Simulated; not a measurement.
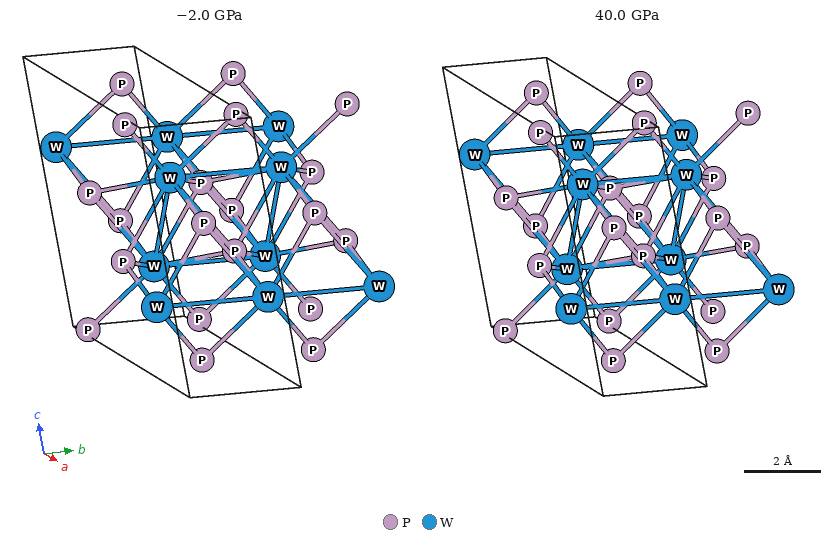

Crystalline P₂W (set up in C2/m), relaxed (cell and atoms) at several target pressures. The picture shows the first and the last member. Style: ball-and-stick. Shown: the conventional cell (2 times the calculation's cell), repeated 1 × 2 × 1 with one cell outlined, slightly off an axis. Lengths and directions refer to the drawn axes.

Computed with an electronic-structure code: DFT PBEsol, scalar-relativistic, plane waves, PAW. Set-up: plane-wave cutoff 420 eV; k-point mesh 12 × 12 × 6 at −2.0 to 20.0, 14 × 14 × 6 at 40.0 GPa; occupations gaussian; smearing width 0.1 eV; no spin polarisation; cell and atoms relaxed; force threshold 0.008 eV/Å.

```
pressure (GPa)  volume (Å³/atom)  a (Å)  b (Å)  c (Å)
          −2.0            14.564  8.481  3.161  7.469
           0.0            14.420  8.456  3.147  7.450
           2.0            14.283  8.433  3.134  7.432
           5.0            14.088  8.401  3.115  7.405
          10.0            13.793  8.351  3.085  7.365
          20.0                 ?      ?      ?      ?
          40.0            12.492  8.137  2.950  7.184
```

Question: Estimate the missing row from the others, and compare with the calculation.

Answer: Murnaghan's form V = V₀(1 + B′P/B₀)^(−1/B′), with V₀ = 14.420 Å³ from the row at zero pressure, fits the other rows with B₀ = 205 GPa and B′ = 4.08 (largest miss 0.001 Å³). At 20.0 GPa it gives 14.420 × (1 + 4.08 × 20.0/205)^(−1/4.08) = 13.283 Å³ per atom. The calculation gives 13.287 Å³/atom (a = 8.266 Å, b = 3.034 Å, c = 7.296 Å). The estimate is 0.004 Å³/atom too low. From the first member to the last: W–W 3.161 → 2.950 Å, P–W 2.530 → 2.383 Å, W–W 2.932 → 2.805 Å.

The whole series:

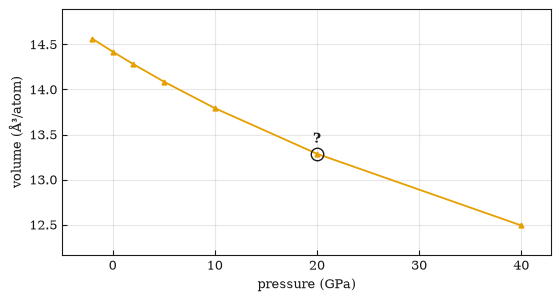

Whether another phase lies lower wasn't checked.

Cost: 7 of the runs behind this (inputs of 6 atoms) needed 2.8 to 5.1 min of wall time each (median 3.6 min), on one thread of Arm Neoverse V1. Of these: PBEsol cell relaxation, 5.1 min. Launch command: `dft run input.yaml --threads 1 --pin off --max-ram 2560MiB --backend cpu --events-out ev --progress --plain --runs-dir out`. The hosts were shared with other jobs. The program was a development build.
